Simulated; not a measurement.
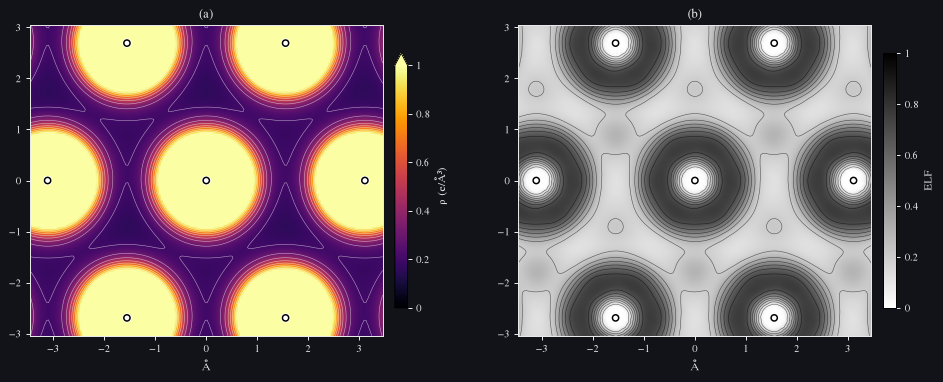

Sm. (a) valence electron density; (b) electron localisation function on the (001) plane of the conventional cell. Circles mark the nuclei in the plane (Sm).

Space group P6₃/mmc; a structure from a database of computed crystals, not necessarily the ambient phase; computed pressure about 20 GPa in this cell; the SCF solution may not be the lowest one; no Hubbard U on the f states and no spin–orbit coupling; the program warned that another magnetic order may lie lower; spin-polarised.

Level of theory: Kohn-Sham DFT of a periodic cell, PBEsol, built-in PAW.

```yaml
crystal:
  lattice:
    - [3.10845, 0.00000, 0.00000]
    - [-1.55422, 2.69200, 0.00000]
    - [0.00000, 0.00000, 9.87214]
  atoms:
    - { symbol: Sm, position: [0.66667, 0.33333, 0.75000] }
    - { symbol: Sm, position: [0.33333, 0.66667, 0.25000] }
    - { symbol: Sm, position: [0.00000, 0.00000, 0.50000] }
    - { symbol: Sm, position: [0.00000, 0.00000, 0.00000] }
```

Q: What does the map show?

A: Atoms in the plane: Sm.
Sm–Sm (3.11 Å): ρ at the midpoint is about 0.2 e/Å³; the ELF is about 0.10 at the midpoint; no localised pair shows between them.
Between the atoms the lowest density in this plane is 0.16 e/Å³.
The features right at Sm lie inside the PAW spheres, where the map follows smoothed inner orbitals and isn't to be read closely.

Cost: the PBEsol cell relaxation behind this (4 atoms in its input) took 2.4 min of wall time on 2 threads of Intel Xeon Platinum 8375C (Ice Lake), with a peak memory of 0.65 GiB. The command was `dft run input.yaml --threads 2 --pin off --max-ram 5632MiB --backend cpu --events-out ev --progress --plain --runs-dir out`. The host was shared, and the program was a development build.
